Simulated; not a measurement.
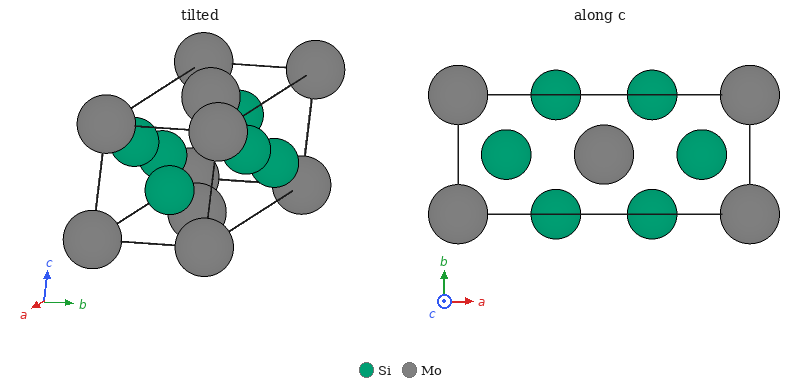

We look at a spheres-only model of the crystal slightly off an axis and along the c axis. The conventional unit cell is outlined; an atom on or near a face, edge or corner is repeated at each equivalent position.

The lattice constants are a = 8.505 Å, b = 3.217 Å, c = 3.217 Å, α = 90.00°, β = 112.23°, γ = 90.00°.

Work out the formula from the picture.

Si2Mo. The cell holds 4 Si, 2 Mo, counting shared atoms by their share.

Which Bravais lattice does it have?

Base-centred monoclinic.

State the space group and its number.

Cm (No. 8), with Si on 2a, Si on 2a and Mo on 2a.

Provenance: a structure as deposited in the Crystallography Open Database. The cell was then strained or its atoms displaced on purpose. It was run through an electronic-structure code as a DFT input.

At this level of theory the run's own cell isn't at rest (force components up to 0.9 eV/Å), so its distances can differ from those at equilibrium, the more so the softer the solid.

The PBE single point behind this (3 atoms in its input) took 12 s of wall time on 4 threads of Arm Neoverse V2, with a peak memory of 0.78 GiB. The host was shared, so the time is rough. The program was a development build.
